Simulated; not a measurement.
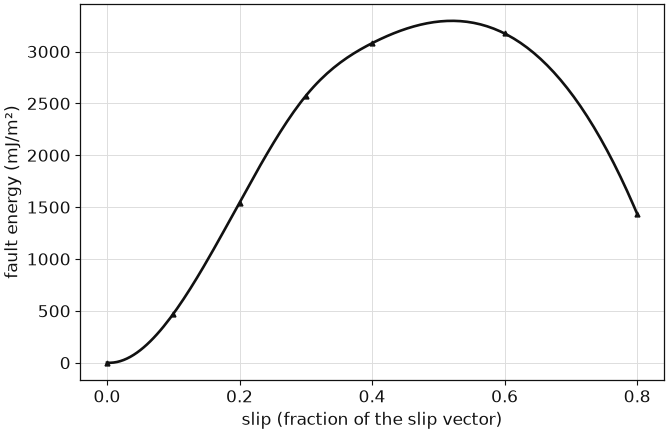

The figure shows the fault energy against slip for Al₂O₃, space group Cmc2_1 (No. 36).

The given structure:
```yaml
crystal:
  lattice:
    - [0.00000, 5.51096, 0.00000]
    - [-4.83438, 2.75548, 0.00000]
    - [0.00000, 0.00000, 9.85929]
  atoms:
    - { symbol: Al, position: [0.67128, 0.33617, 0.33601] }
    - { symbol: Al, position: [0.67128, 0.33617, 0.83601] }
    - { symbol: Al, position: [0.00745, 0.66383, 0.33601] }
    - { symbol: Al, position: [0.00745, 0.66383, 0.83601] }
    - { symbol: Al, position: [0.99255, 0.33617, 0.08601] }
    - { symbol: Al, position: [0.99255, 0.33617, 0.58601] }
    - { symbol: Al, position: [0.32872, 0.66383, 0.08601] }
    - { symbol: Al, position: [0.32872, 0.66383, 0.58601] }
    - { symbol: O, position: [0.21910, 0.00000, 0.11472] }
    - { symbol: O, position: [0.21910, 0.00000, 0.61472] }
    - { symbol: O, position: [0.65906, 0.44220, 0.16394] }
    - { symbol: O, position: [0.65906, 0.44220, 0.66394] }
    - { symbol: O, position: [0.10126, 0.55780, 0.16394] }
    - { symbol: O, position: [0.10126, 0.55780, 0.66394] }
    - { symbol: O, position: [0.89874, 0.44220, 0.91394] }
    - { symbol: O, position: [0.89874, 0.44220, 0.41394] }
    - { symbol: O, position: [0.34094, 0.55780, 0.91394] }
    - { symbol: O, position: [0.34094, 0.55780, 0.41394] }
    - { symbol: O, position: [0.78090, 0.00000, 0.36472] }
    - { symbol: O, position: [0.78090, 0.00000, 0.86472] }
```

Computed with an electronic-structure code: rigid slide of a crystal across a plane by tilting cell vector c, one fault a cell, unrelaxed, by plane-wave density functional theory with PAW datasets, free energies less that of the undisturbed cell; scalar-relativistic. Level: r2SCAN, no spin polarisation.

| setting | value |
| --- | --- |
| wave cutoff | 500 eV |
| k mesh | 5×5×3 |
| occupations | Gaussian |
| smearing width | 0.05 eV |
| k shift | (0, 0, 0) (mesh steps) |
| start | relaxed |
| height of the cut | 0 (fraction of cell vector c) |
| slip vector | (0, 1) (multiples of cell vectors a and b) |

From this curve and the settings, what does the calculation give for the shear traction and gap on the k mesh at the same points?

The shear traction goes from 0.00 GPa at slip 0.0 to −19.54 GPa at 0.8, not monotonically, with a high of 21.01 GPa at 0.2. The gap on the k mesh stays open and runs from 4.973 eV at slip 0.0 to 4.102 eV at 0.8, with its least value, 1.995 eV, at 0.6.

```csv
slip (fraction of the slip vector),shear traction (GPa),gap on the k mesh (eV)
0.0,0.00,4.973
0.1,15.59,4.808
0.2,21.01,4.162
0.3,14.24,3.334
0.4,4.90,2.661
0.6,-6.02,1.995
0.8,-19.54,4.102
```

Note: odd k mesh can miss points on the zone edge.

Cost: 7 of the runs behind this (r2SCAN single point; inputs of 20 atoms) took 43 to 68 s of wall time each (median 67 s), on 2 threads of Arm Neoverse V1. Launch command: `dft run input.yaml --threads 2 --pin off --max-ram 5120MiB --backend cpu --events-out ev --progress --plain --runs-dir out`. The hosts were shared with other jobs. The program was a development build.
